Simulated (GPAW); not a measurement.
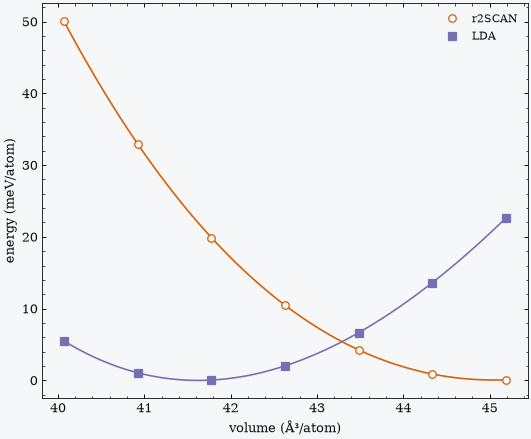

The picture above shows the energy against volume, with one curve for each functional, for I (space group Cmce).

How it was computed, with GPAW 26.7.0: PAW DFT in plane waves, on a grid or in atomic orbitals, no spin polarisation; energies at scaled volumes of the given cell, shape and fractions fixed, counted from the fit's minimum, third-order Birch-Murnaghan fit. All runs: no spin polarisation.

k mesh 6×6×3; occupations Fermi–Dirac; smearing width 0.05 eV; potentials GPAW PAW data sets (gpaw data 1.2.1); wave cutoff 600 eV.

Tabulate the plotted points.

r2SCAN:
```
volume (Å³/atom)  energy (meV/atom)
           40.07              50.07
           40.93              32.96
           41.78              19.90
           42.63              10.44
           43.48               4.21
           44.34               0.85
           45.19               0.03
```

LDA:
```
volume (Å³/atom)  energy (meV/atom)
           40.07               5.47
           40.93               1.06
           41.78               0.05
           42.63               2.03
           43.48               6.65
           44.34              13.60
           45.19              22.61
```

Caveats: the fit and the printed pressures may not fully agree, or the minimum may lie near the end of the range (r2SCAN); the atomic fractions, and in a volume scan the shape, are frozen while scaling, which makes layered, chain and framework solids too stiff.

Wall-clock times with 4 atoms in the input: r2SCAN equation of state, 8.8 min on 4 MPI ranks of AMD EPYC 7R43 (Zen 3); LDA equation of state, 15 min on one thread of Intel Xeon at 2.5 GHz (Skylake/Cascade Lake). This isn't a like-for-like benchmark. The hosts were shared with other jobs, which can slow a run.
